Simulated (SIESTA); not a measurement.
**Energy of Sn along an even scaling of the cell**

System: Sn (I4/mmm, 1 atom in the cell).
Method: Kohn-Sham DFT of a periodic cell, PBE, PseudoDojo 0.4 standard, converted to PSML, no spin polarisation (SIESTA 5.4.2).

The 7 runs differ only in the geometry, by an even scaling of the cell at fixed fractional positions. The structure derives from a Materials Project entry.

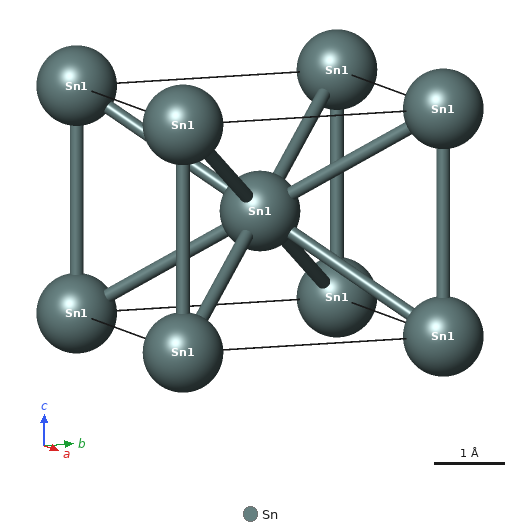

Figure 1. The structure of run 4 (ball-and-stick view of the cell 2 times as large as that of the calculation, set on its symmetry axes, seen slightly off an axis; atoms are numbered from 1 in the order of the input).

**Input of run 4**
```
SystemName                      Sn
SystemLabel                     Sn
NumberOfSpecies                 1
NumberOfAtoms                   1
%block ChemicalSpeciesLabel
  1  50 Sn
%endblock ChemicalSpeciesLabel

LatticeConstant                 1.0 Ang
%block LatticeVectors
    -2.0291894110     2.0291894110     1.6607599896
     2.0291894110    -2.0291894110     1.6607599896
     2.0291894110     2.0291894110    -1.6607599896
%endblock LatticeVectors
AtomicCoordinatesFormat         Ang
%block AtomicCoordinatesAndAtomicSpecies
     0.0000000000     0.0000000000     0.0000000000  1
%endblock AtomicCoordinatesAndAtomicSpecies

%block kgrid.MonkhorstPack
   10   0   0  0.0
    0  10   0  0.0
    0   0  10  0.0
%endblock kgrid.MonkhorstPack
XC.Functional                   GGA
XC.Authors                      PBE
PAO.BasisSize                   DZP
PAO.EnergyShift                 0.002 Ry
Mesh.Cutoff                     500 Ry
OccupationFunction              FD
ElectronicTemperature           0.05 eV
MaxSCFIterations                120
SCF.MustConverge                false
SCF.Mixer.Method                Pulay
SCF.Mixer.Weight                0.25
SCF.Mixer.History               8
SCF.DM.Tolerance                5.0e-05
SCF.H.Tolerance                 1.0e-03 eV
WriteForces                     true
Charge.Mulliken                 end
```

Command:
```bash
siesta Sn.fdf > Sn.out 2>&1
```

Run 6 differs from it as follows:
```diff
-    -2.0291894110     2.0291894110     1.6607599896
-     2.0291894110    -2.0291894110     1.6607599896
-     2.0291894110     2.0291894110    -1.6607599896
+    -2.0558923339     2.0558923339     1.6826146010
+     2.0558923339    -2.0558923339     1.6826146010
+     2.0558923339     2.0558923339    -1.6826146010
```

**Results, with one run withheld**

```tsv
run	volume per atom (Å³)	free energy per atom, from the lowest run given (meV)	pressure (GPa)
1	25.712	47.31	5.58
2	26.259	30.67	4.28
3	26.806	17.79	3.25
4	27.353	8.75	2.08
5	27.901	3.18	1.23
6	28.448	?	?
7	28.995	0.00	−0.36
```

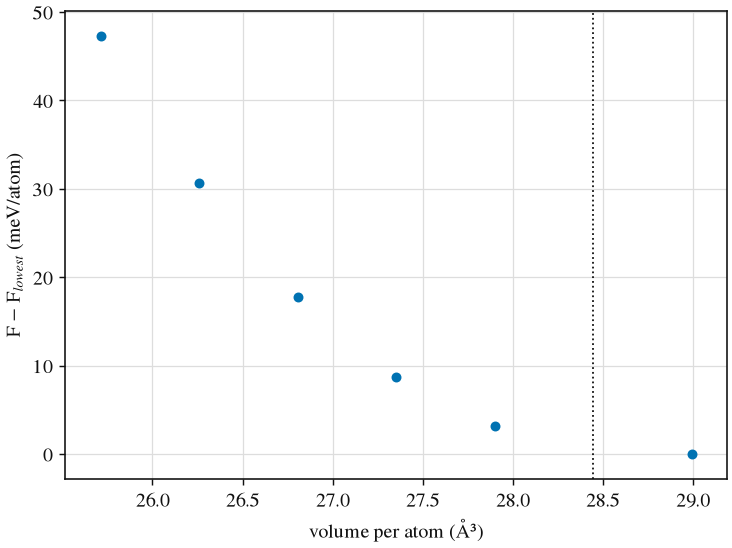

Figure 2. Free energy per atom of the runs given; the dotted line marks run 6.

Fit the runs given and predict run 6.

A cubic polynomial in V^(−2/3) (the Birch–Murnaghan form), fitted to the 6 runs given, misses them by at most 0.12 meV per atom. With x = V^(−2/3) − 0.11074 Å⁻², it reads F = 12.01 + 5812.1 x + 7.0581e+05 x² + 3.1379e+06 x³ (meV per atom). At run 6 it gives 0.25 meV per atom, and the run itself gives 0.23. The slope of the fit gives a pressure −dF/dV of 0.43 GPa there, and the run prints 0.49 GPa. The two needn't agree exactly: the fit is approximate, and the printed stress carries an error of its own. The fit has its minimum at 28.771 Å³ per atom, where V d²F/dV² gives 37.4 GPa. Cell shape and fractional positions are held, so this is the stiffness under even scaling; the relaxed bulk modulus wasn't computed.

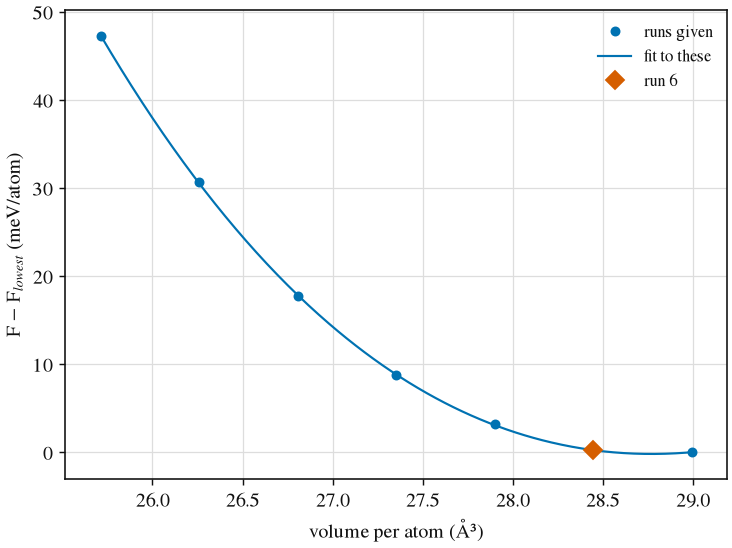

Figure 3. The fit and the withheld run.

**Some lines of the output (run 6)**
```
[...]
outcell: Cell volume (Ang**3)        :     28.4476
stepf: Fermi-Dirac step function
siesta: Etot    =     -2144.080551
siesta: FreeEng =     -2144.085686
        iscf     Eharris(eV)        E_KS(eV)     FreeEng(eV)     dDmax    Ef(eV) dHmax(eV)
siesta: E_KS(eV) =            -2144.1069
siesta: E_KS - E_eggbox =     -2144.1069
siesta: Etot    =     -2144.106936
siesta: FreeEng =     -2144.112330
siesta:         Fermi =      -4.542312
siesta: Cell volume =         28.447583 Ang**3
    Orbital volume contribution        =           1.685233 eV
```

Notes: Points of doubt noted for this run: mulliken charges of long orbitals. With a small basis of atomic orbitals these values can differ much from converged plane-wave results.

Timing: 7 timed runs behind this (PBE single point) took 25 to 29 s of wall time each (median 27 s), on one thread of Intel Xeon Platinum 8488C (Sapphire Rapids). The hosts were shared, so the times are rough.
